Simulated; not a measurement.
A series of calculations on YMg

### Relaxation

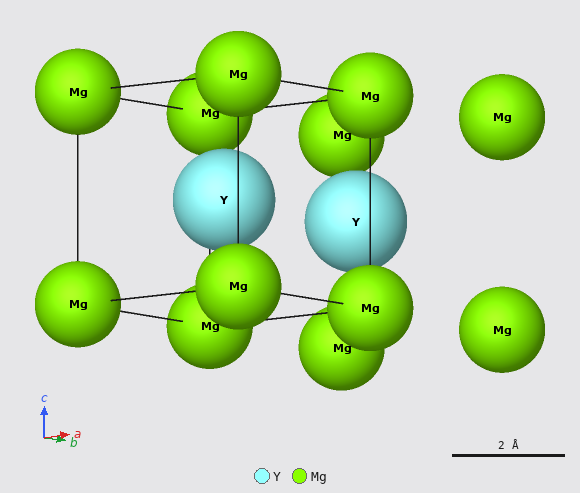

This is the input geometry for a relaxation of crystalline YMg (set up in P4/mmm). A spheres-only model of the cell of the calculation, repeated 1 × 2 × 1 with one cell outlined, seen from a free direction.

Case: biaxial strain in the a-b plane of -2.0 %; c and atoms relaxed.

Theory: DFT PBE, scalar-relativistic, plane waves, PAW.

Input
```yaml
crystal:
  lattice:
    - [3.7270455649, 0.0, 0.0]
    - [0.0, 3.7270455649, 0.0]
    - [0.0, 0.0, 3.8487450119]
  atoms:
    - { symbol: "Y", position: [0.5, 0.5, 0.5] }
    - { symbol: Mg, position: [0.0, 0.0, 0.0] }
basis:
  ecutwfc: 420
kpoints:
  mp_grid: { grid: [12, 12, 12] }
hamiltonian:
  xc: pbe
scf:
  occupations: { method: gaussian, width: 0.1 }
output:
  forces: true
  stress: true
  eigenvalues: true
relax:
  adjacent_minimum: "off"
  f_tol: 0.008
  max_steps: 40
  cell: { stress_tol: 0.05, fix: [a, b, gamma] }
```

What does the optimiser find from here?

Answer. No atom moves by more than 0.005 Å relative to the cell. The drawn cell changes as follows: a = b unchanged at 3.727 Å, c 3.849 → 3.913 Å (+1.7 %); the volume changes by +1.7 %. Near-neighbour distances that change, for instance: Y1–Y1 3.849 → 3.913 Å, Y1–Mg2 3.263 → 3.282 Å. The space group stays P4/mmm (No. 123). Over 2 accepted moves (3 points after the start) the energy falls by 1.3 meV per atom. All forces vanish by symmetry, so only the cell relaxes. The pressure goes from 1.25 to 0.51 GPa. At 1 point the geometry stayed and the basis and grid were re-selected for the new cell (energy shift of less than 0.05 meV per atom at most each time). The run took about 18 core-seconds on a shared host.

After the run, drawn alike:

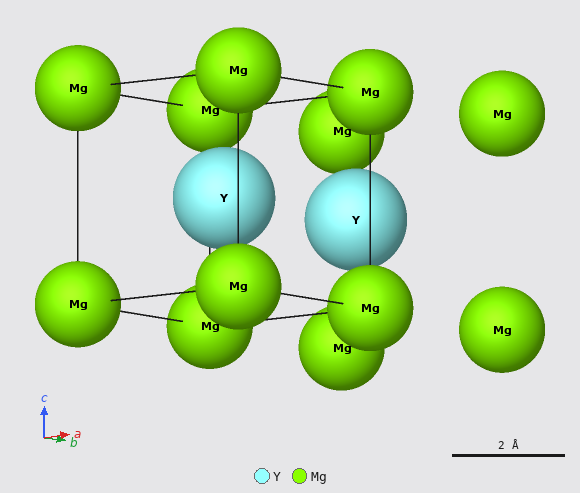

### Relaxation

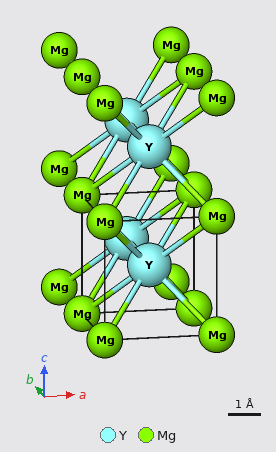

A crystal of YMg (set up in P4/mmm), before the relaxation. Style: ball-and-stick. Shown: the cell of the calculation, repeated 1 × 2 × 2 with one cell outlined, slightly off an axis.

Case: biaxial strain in the a-b plane of -4.0 %; c and atoms relaxed.

Computed with DFT PBE, scalar-relativistic, plane waves, PAW.

Input
```yaml
crystal:
  lattice:
    - [3.6509834105, 0.0, 0.0]
    - [0.0, 3.6509834105, 0.0]
    - [0.0, 0.0, 3.8943823045]
  atoms:
    - { symbol: "Y", position: [0.5, 0.5, 0.5] }
    - { symbol: Mg, position: [0.0, 0.0, 0.0] }
basis:
  ecutwfc: 420
kpoints:
  mp_grid: { grid: [12, 12, 12] }
hamiltonian:
  xc: pbe
scf:
  occupations: { method: gaussian, width: 0.1 }
output:
  forces: true
  stress: true
  eigenvalues: true
relax:
  adjacent_minimum: "off"
  f_tol: 0.008
  max_steps: 40
  cell: { stress_tol: 0.05, fix: [a, b, gamma] }
```

### What does the optimiser find from here?

After 3 accepted moves (4 points after the start) the energy has fallen by 11.1 meV per cell of the calculation. All forces vanish by symmetry, so only the cell relaxes. Pressure: 2.68 GPa at the start and 1.03 GPa at the end. The SCF was repeated once at an unchanged geometry on a basis and grid sized afresh for the cell, which shifted the energy by less than 0.05 meV per cell of the calculation at most. The atoms keep their places relative to the cell (all moves are under 0.005 Å). The volume changes by +3.6 %, with a = b unchanged at 3.651 Å, c 3.894 → 4.034 Å (+3.6 %). Some distances before and after: Y1–Mg2 3.234 → 3.276 Å. The space group stays P4/mmm (No. 123).

After the run, drawn alike:

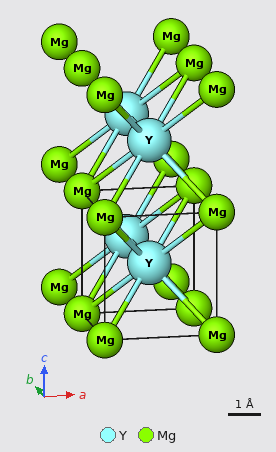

### Series

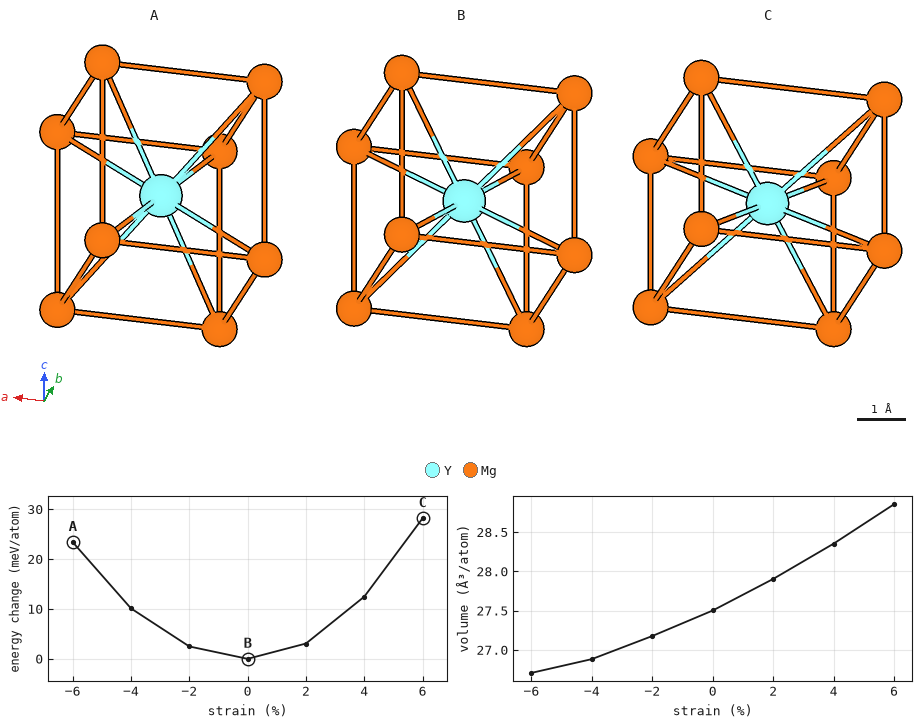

Members of a series of calculations on solid YMg (set up in Pm-3m), marked on the first curve. A ball-and-stick model of the cell of the calculation, seen from a free direction.

Level of theory: DFT PBE, scalar-relativistic, plane waves, PAW. Set-up: plane-wave cutoff 420 eV; k-point mesh 12 × 12 × 12; occupations gaussian; smearing width 0.1 eV; no spin polarisation.

Question: Which kind of strain is it, and how does the structure respond?

Answer: Biaxial strain in the a–b plane, c and atoms relaxed. A (strain −6.0 %): energy change 23.4 meV/atom, volume 26.71 Å³ per atom. B (strain 0.0 %): energy change 0.0 meV/atom, volume 27.50 Å³ per atom. C (strain 6.0 %): energy change 28.2 meV/atom, volume 28.86 Å³ per atom. The rest compares A with C. Cell: a = b 3.575 → 4.031 Å (+12.8 %), c 4.180 → 3.551 Å (−15.0 %). Volume +8.0 %. Near-neighbour distances before and after: Y–Y 4.180 → 3.551 Å, Mg–Mg 4.180 → 3.551 Å, Y–Y 3.575 → 4.031 Å.
